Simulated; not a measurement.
Ta$_{2}$N

Input

```
crystal:
  lattice:
    - [3.0732975851, 0.0, 0.0]
    - [-1.5366487925, 2.6615537821, 0.0]
    - [0.0, 0.0, 4.8954311604]
  atoms:
    - { symbol: Ta, position: [0.6666666667, 0.3333333333, 0.7429737799] }
    - { symbol: Ta, position: [0.3333333333, 0.6666666667, 0.2570262201] }
    - { symbol: "N", position: [0.0, 0.0, 0.0] }
basis:
  ecutwfc: 500
kpoints:
  mp_grid: { grid: [18, 18, 10] }
hamiltonian:
  xc: r2scan
scf:
  occupations: { method: gaussian, width: 0.15 }
output:
  forces: true
  stress: true
  eigenvalues: true
  write_density: true
  write_potential: true
  elf: true
  volumetric_format: npy
```

Command:

```sh
dft run input.yaml --threads 1 --pin off --max-ram 2560MiB --backend cpu --events-out ev --progress --plain --runs-dir out
```

Below, planes, directions and counts refer to the conventional cell (a = 3.07 Å, b = 3.07 Å, c = 4.90 Å, α = 90.00°, β = 90.00°, γ = 120.00°).

Space group P-3m1; a structure from a database of computed crystals, not necessarily the ambient phase; computed without spin polarisation.

Level of theory: DFT r2SCAN, scalar-relativistic, plane waves, PAW.

The density is the valence pseudo-density of a PAW calculation; it isn't the true density close to the nuclei.

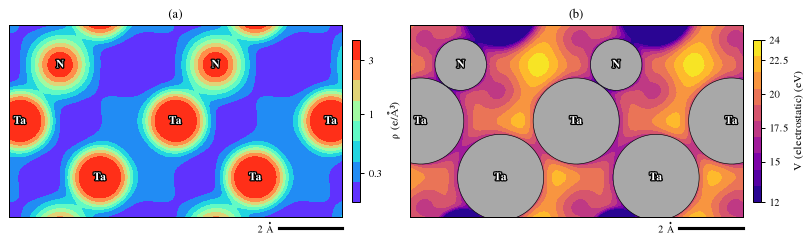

Figure 1. (a) valence charge density (pseudo); (b) electrostatic potential energy of an electron on the (110) plane of the conventional cell. Grey discs cover the atomic cores in the potential map.

**Interpret the plot.**

The plane passes through Ta and N nuclei.
Ta–N (2.18 Å): ρ is about 0.59 e/Å³ halfway.
Ta–Ta (2.97 Å): ρ at the midpoint is about 0.28 e/Å³.
Ta–Ta (3.08 Å): ρ at the midpoint is about 0.23 e/Å³.
Between the atoms the lowest density in this plane is 0.17 e/Å³.
Outside the cores the potential energy rises away from the atoms and is highest about 2.1 Å from the nearest atoms; its zero is arbitrary.

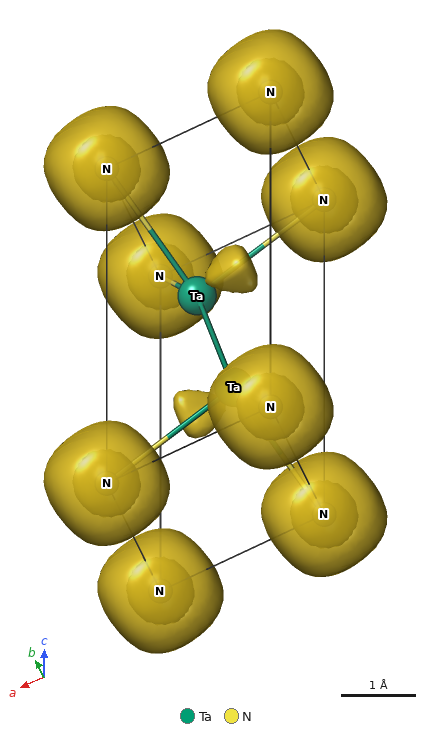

Figure 2. Isosurface of the electron localisation function at 0.7 (yellow), seen at an oblique angle. Only the valence region is drawn (cores and ρ < 0.01 e/Å³ removed). Sticks mark near contacts.

**Identify the bonds, lone pairs and shells in this picture.**

The ELF exceeds this value in one region wrapped around N (its valence shell) and two pockets between the atoms, centred on no nucleus (multi-centre or interstitial), counted in one cell of 3 atoms. Any copies at cell faces, edges or corners count once.


Ta–N (2.18 Å): the ELF peaks at about 0.80 in the valence shell of N, 0.6 Å from its nucleus, and drops to about 0.15 between the two atoms (no localised pair shows between them). Ta–Ta (2.97 Å): the ELF is about 0.35 at the midpoint.

**Does the calculation give a band gap?**

It has no gap at the Fermi level in this calculation; for some compounds with open d or f shells that is a failure of the functional, or of the magnetic order tried, and not a property.

Run time: the r2SCAN single point behind this (3 atoms in its input) took 76 s (wall time) on one thread of Intel Xeon at 2.5 GHz (Skylake/Cascade Lake), with a peak memory of 0.62 GiB. The host was shared, so the time is rough. The program was a development build.
